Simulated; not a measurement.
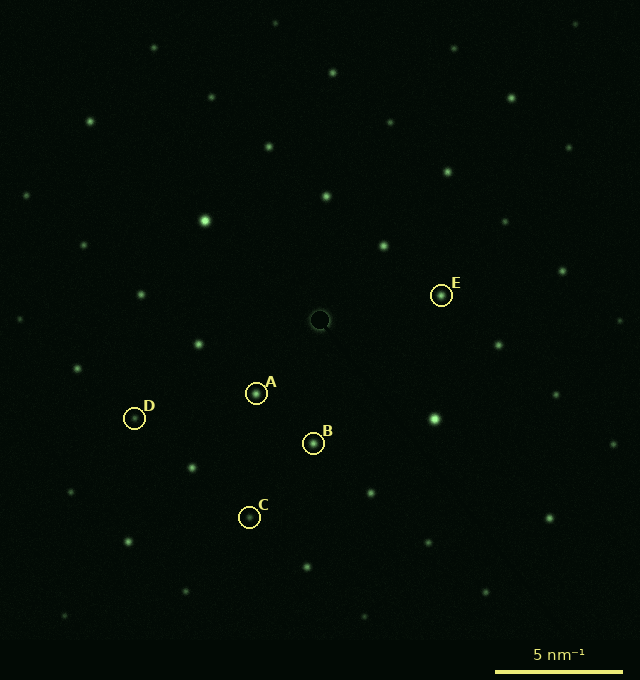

Simulated selected-area electron diffraction pattern (200 kV, kinematic approximation, thin crystal, B = 0.5 Å² for all atoms). The zone axis points towards the electron source and the pattern is seen from the source side.

Crystal: SiNi, space group Pnma (No. 62), a = 5.18 Å, b = 3.33 Å, c = 5.61 Å. Structure: the input geometry of an electronic-structure calculation (not necessarily at equilibrium).

```
Ni Si
1.0
     5.17520    0.00000    0.00000
     0.00000    3.33210    0.00000
     0.00000    0.00000    5.60940
Ni Si
4 4
Direct
  0.00785 0.25000 0.18731
  0.49215 0.75000 0.68731
  0.50785 0.25000 0.31269
  0.99215 0.75000 0.81269
  0.32152 0.75000 0.08166
  0.17848 0.25000 0.58166
  0.82152 0.75000 0.41834
  0.67848 0.25000 0.91834
```

Spot A is indexed -2 0 0 and spot B -2 -1 0.

Index the other marked spots.

C = A + B = -4 -1 0 (d = 1.206 Å). D = 3A − B = -4 1 0 (d = 1.206 Å). E = −2A + B = 2 -1 0 (d = 2.044 Å).

Give [uvw].

The cross product of A and B is parallel to [001]; every spot obeys hu + kv + lw = 0.

Cost: the calculation behind this (8 atoms in its input) needed 18 s (wall time) on 2 threads (processor not recorded). The program was a development build.
